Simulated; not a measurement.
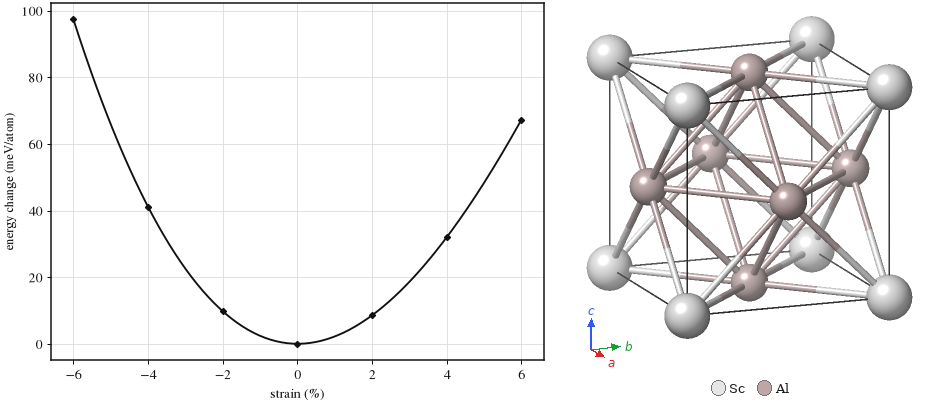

The figure shows the energy change against strain for ScAl₃, space group Pm-3m (No. 221). The cell is drawn beside the plot.

Starting cell:
```xyz
4
Lattice="4.0713 0.0000 0.0000 0.0000 4.0713 0.0000 0.0000 0.0000 4.0713" Properties=species:S:1:pos:R:3 pbc="T T T"
Sc    0.0000    0.0000    0.0000
Al    2.0356    0.0000    2.0356
Al    0.0000    2.0356    2.0356
Al    2.0356    2.0356    0.0000
```

Computed with an electronic-structure code: energy, stress and cell of a relaxed crystal along a series of strains, atoms and what the cell freedom names relaxed within the symmetry; stress is positive in compression; plane waves with PAW datasets, Γ-centred k mesh; energies extrapolated to zero smearing. Level: PBEsol, no spin polarisation.

```json
{"setting": "wave cutoff", "value": "420 eV"}
{"setting": "k mesh", "value": "14×14×14"}
{"setting": "occupations", "value": "Gaussian"}
{"setting": "smearing width", "value": "0.1 eV"}
{"setting": "strain kind", "value": "biaxial in the ab plane"}
{"setting": "cell freedom", "value": "length and tilt of c free"}
```

From this curve and the settings, what does the calculation give for the volume change, c/a and stress xx at the same points?

The volume change rises from −9.23 % at strain −6 % to 9.04 % at 6 %. The c/a falls from 1.0928 at strain −6 % to 0.9155 at 6 %. The stress xx falls from 17.17 GPa at strain −6 % to −9.26 GPa at 6 %, and changes sign near 0 %.

| strain (%) | volume change (%) | c/a | stress xx (GPa) |
| --- | --- | --- | --- |
| −6 | −9.23 | 1.0928 | 17.17 |
| −4 | −6.22 | 1.0600 | 10.48 |
| −2 | −3.12 | 1.0293 | 4.79 |
| 0 | 0.00 | 1.0000 | 0.03 |
| 2 | 3.14 | 0.9720 | −3.88 |
| 4 | 6.16 | 0.9438 | −6.93 |
| 6 | 9.04 | 0.9155 | −9.26 |

Wall time of the runs with 4 atoms in the input: PBEsol single point, 4.9 s; PBEsol cell relaxation (6 runs), 50 to 64 s each. They ran on one thread of Arm Neoverse V2. Launch command: `dft run input.yaml --threads 1 --pin off --max-ram 2560MiB --backend cpu --events-out ev --progress --plain --runs-dir out`. This isn't a like-for-like benchmark. The hosts were shared, so the times are rough. The program was a development build.
